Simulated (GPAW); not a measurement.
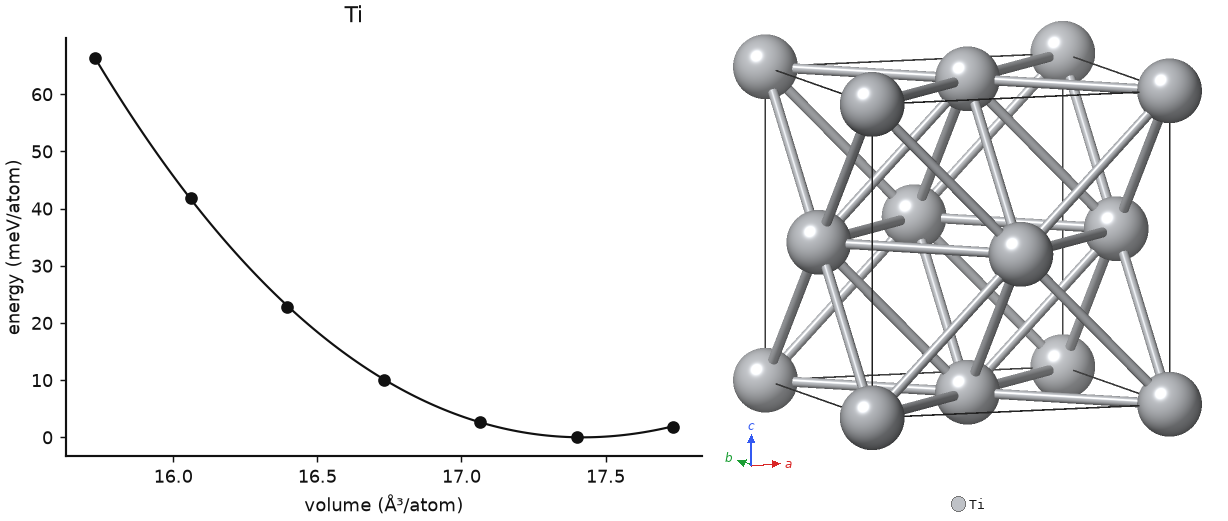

The picture above shows the energy against volume for Ti, space group Fm-3m (No. 225). The conventional cell is drawn beside the plot.

The given structure:
```yaml
crystal:
  lattice:
    - [0.00000, 2.03000, 2.03000]
    - [2.03000, 0.00000, 2.03000]
    - [2.03000, 2.03000, 0.00000]
  atoms:
    - { symbol: Ti, position: [0.00000, 0.00000, 0.00000] }
```

How it was computed, with GPAW 26.7.0: PAW DFT in plane waves, on a grid or in atomic orbitals, no spin polarisation; energies at scaled volumes of the given cell, shape and fractions fixed, counted from the fit's minimum, third-order Birch-Murnaghan fit. Level: r2SCAN.

- k mesh: 11×11×11
- occupations: Fermi–Dirac
- smearing width: 0.05 eV
- potentials: GPAW PAW data sets (gpaw data 1.2.1)
- wave cutoff: 600 eV
- program settings: basis pw

From this curve and the settings, what does the calculation give for the pressure at the same points?

The pressure falls from 12.40 GPa at volume 15.73 Å³/atom to −2.65 GPa at 17.73 Å³/atom, and changes sign near 17.31 Å³/atom.

```
volume (Å³/atom)  pressure (GPa)
           15.73           12.40
           16.06            9.37
           16.40            6.58
           16.73            3.99
           17.07            1.60
           17.40           -0.61
           17.73           -2.65
```

Limits of the calculation: the fit and the printed pressures may not fully agree, or the minimum may lie near the end of the range.

The r2SCAN equation of state behind this needed 3.1 min on one thread of Arm Neoverse V2. The host was shared with other jobs.
